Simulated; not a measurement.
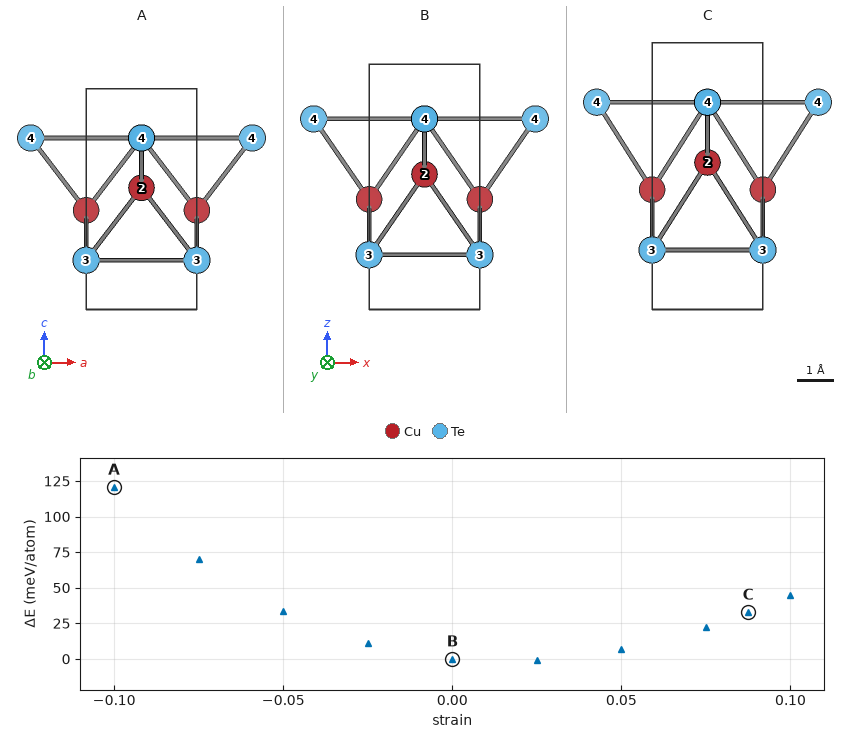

Crystalline CuTe (Pmmn): the cell is strained along z alone, with the atoms kept at their fractional coordinates. x, y and z are the Cartesian axes of the input. The lettered frames are marked on the plot. The picture is a ball-and-stick view of the cell of the calculation, seen along the b axis.

Method: DFT PBEsol, scalar-relativistic, plane waves, PAW. Set-up: plane-wave cutoff 420 eV; k-point mesh 16 × 12 × 8; occupations gaussian; smearing width 0.15 eV; no spin polarisation. Energies (free energies at the smearing named) are counted from the cell as listed in its source, which wasn't relaxed.

Describe the profile.

Answer. The lowest computed point lies at the strain 0.025 (−0.9 meV/atom). At the ends of the scan the energy is 120.7 meV/atom (−0.10) and 44.6 meV/atom (0.10). The unrelaxed reference is under a pressure of 1.3 GPa, which tilts the curve. The distortion keeps the space group Pmmn. At the strain −0.10 the cell of the drawing goes c 6.860 → 6.174 Å.

Limits of the set-up: without a dispersion correction the spacing of layers or molecules that only dispersion holds together is unreliable.

Timing: 9 of the runs behind this (PBEsol single point; inputs of 4 atoms) needed 51 to 86 s of wall time each (median 59 s), on one thread of Arm Neoverse V2. Launch command: `dft run input.yaml --threads 1 --pin off --max-ram 2560MiB --backend cpu --events-out ev --progress --plain --runs-dir out`. The hosts were shared, so the times are rough. The program was a development build.
